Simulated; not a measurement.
Here is a crystal structure:

```yaml
crystal:
  lattice:
    - [3.47164, 0.00000, 0.00000]
    - [0.00000, 3.47164, 0.00000]
    - [0.00000, 0.00000, 5.09376]
  atoms:
    - { symbol: Hf, position: [0.00000, 0.00000, 0.00000] }
    - { symbol: N, position: [0.00000, 0.50000, 0.25000] }
    - { symbol: Hf, position: [0.50000, 0.50000, 0.50000] }
    - { symbol: N, position: [0.50000, 0.00000, 0.75000] }
```

Q: Work out the structure from the coordinates.

A: The material is HfN. Space group: I-4m2 (No. 119). Lattice: body-centred tetragonal. Cell content 2 Hf, 2 N; Z = 2. About every Hf there are four N in a tetrahedral arrangement at 2.15 Å. The neighbours of N are four Hf in a tetrahedral arrangement at 2.15 Å. Some metal-metal contacts may not be counted. The bonds build a three-dimensional framework.

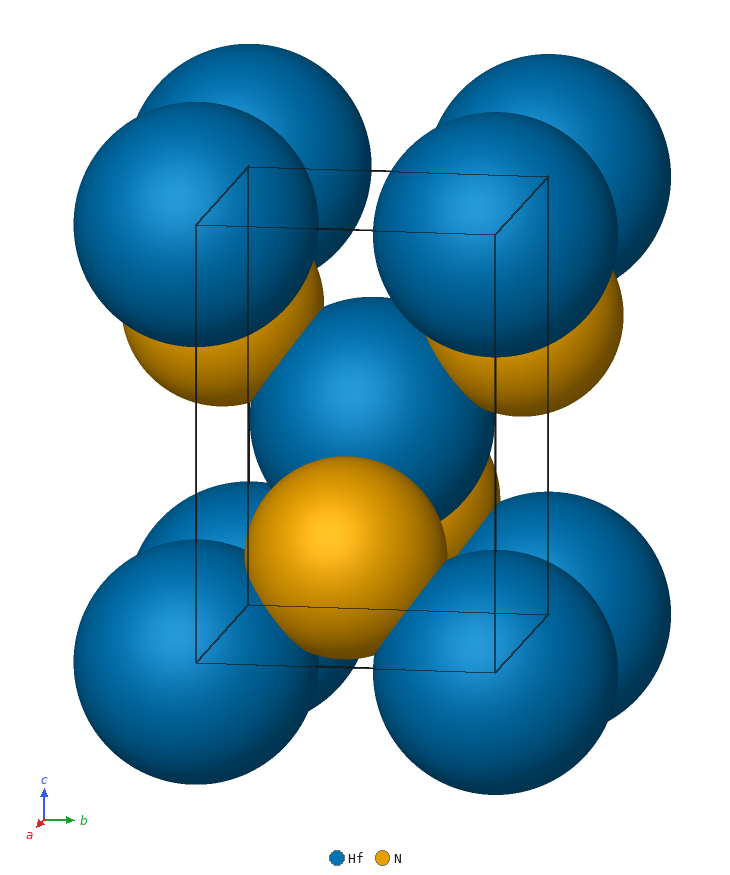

Crystal structure, space-filling style, seen slightly off an axis. Atoms at the boundary of the conventional unit cell (the box) are drawn once for each face, edge or corner they touch.

The initial geometry was a structure listed in the Materials Project. The cell was then strained or its atoms displaced on purpose. The program was used for an electronic-structure calculation on it.

At this level of theory the cell isn't at rest (stretched, at -11 GPa), so its distances can differ from those at equilibrium, the more so the softer the solid.

Time and hardware: the PBEsol single point behind this (2 atoms in its input) needed 12 s of wall time on one thread (processor not recorded). The program was a development build.
